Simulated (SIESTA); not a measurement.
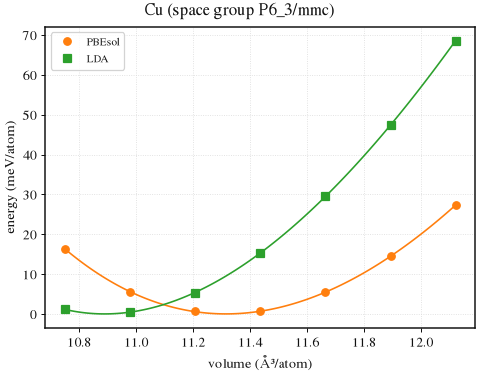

Plotted: energy against volume, with one curve for each functional, for Cu (space group P6_3/mmc).

How it was computed, with SIESTA 5.4.2: DFT in numerical atomic orbitals with pseudopotentials, no spin polarisation; energies at scaled volumes of the given cell, shape and fractions fixed, counted from the fit's minimum, third-order Birch-Murnaghan fit. All runs: no spin polarisation.

- k mesh: 12×12×7
- occupations: Fermi–Dirac
- smearing width: 0.05 eV
- potentials: PseudoDojo 0.4 standard, converted to PSML, two zetas on semicore shells

Order the curves by fitted equilibrium volume, smallest first.

LDA 10.889, PBEsol 11.315 Å³/atom.

Order the curves by fitted bulk modulus, smallest first.

PBEsol 170.3, LDA 198.1 GPa.

Note: mulliken charges mean little with such far-reaching orbitals; short basis over semicore shells; the atomic fractions, and in a volume scan the shape, are frozen while scaling, which makes layered, chain and framework solids too stiff.

The computed values:

PBEsol:
```json
{"volume (Å³/atom)": "10.75", "energy (meV/atom)": "16.33"}
{"volume (Å³/atom)": "10.98", "energy (meV/atom)": "5.52"}
{"volume (Å³/atom)": "11.21", "energy (meV/atom)": "0.67"}
{"volume (Å³/atom)": "11.44", "energy (meV/atom)": "0.64"}
{"volume (Å³/atom)": "11.66", "energy (meV/atom)": "5.39"}
{"volume (Å³/atom)": "11.89", "energy (meV/atom)": "14.55"}
{"volume (Å³/atom)": "12.12", "energy (meV/atom)": "27.31"}
```

LDA:
```json
{"volume (Å³/atom)": "10.75", "energy (meV/atom)": "1.12"}
{"volume (Å³/atom)": "10.98", "energy (meV/atom)": "0.48"}
{"volume (Å³/atom)": "11.21", "energy (meV/atom)": "5.37"}
{"volume (Å³/atom)": "11.44", "energy (meV/atom)": "15.28"}
{"volume (Å³/atom)": "11.66", "energy (meV/atom)": "29.48"}
{"volume (Å³/atom)": "11.89", "energy (meV/atom)": "47.39"}
{"volume (Å³/atom)": "12.12", "energy (meV/atom)": "68.60"}
```

Wall times with 2 atoms in the input: PBEsol single point (7 runs), 34 to 41 s each; LDA single point (7 runs), 41 to 49 s each; PBEsol equation of state, 4.3 min; LDA equation of state, 5.1 min. They ran on one thread of Arm Neoverse V1 or Arm Neoverse V2. This isn't a like-for-like benchmark. The hosts were shared with other jobs.
